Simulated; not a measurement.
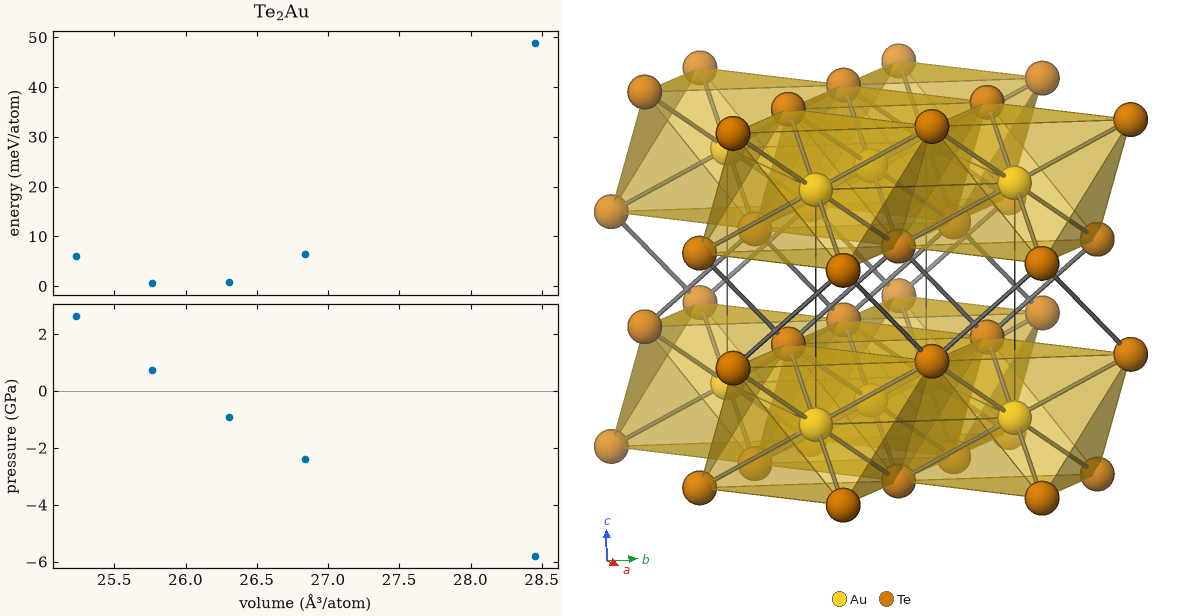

The figure shows the energy and pressure against volume for Te₂Au, space group C2/m (No. 12). The conventional cell is drawn beside the plot.

Cell as given: a = 4.221 Å, b = 4.221 Å, c = 5.070 Å, α = 90.03°, β = 90.03°, γ = 63.07°; 3 atoms.

Method: plane-wave DFT, no spin polarisation; energies at scaled volumes of the given cell, shape and fractions fixed, counted from the fit's minimum, third-order Birch-Murnaghan fit. Level: PBEsol.

k mesh 7×7×5; occupations Fermi–Dirac; smearing width 0.05 eV; potentials built-in PAW; wave cutoff 420 eV; density cutoff 1680 eV.

The points at volume 27.38 Å³/atom and 27.91 Å³/atom are left out of the plot. What values does the calculation give there?

```json
{"volume (Å³/atom)": "27.38", "energy (meV/atom)": "16.72", "pressure (GPa)": "-3.69"}
{"volume (Å³/atom)": "27.91", "energy (meV/atom)": "31.02", "pressure (GPa)": "-4.82"}
```

Caveats: spin-orbit coupling left out, heavy elements; shape and atomic fractions are frozen while scaling, which makes layered, chain and framework solids too stiff.

Run time: the PBEsol equation of state behind this (3 atoms in its input) needed 30 s on 2 threads of AMD EPYC 7R13 (Zen 3). The host was shared with other jobs. The program was a development build.
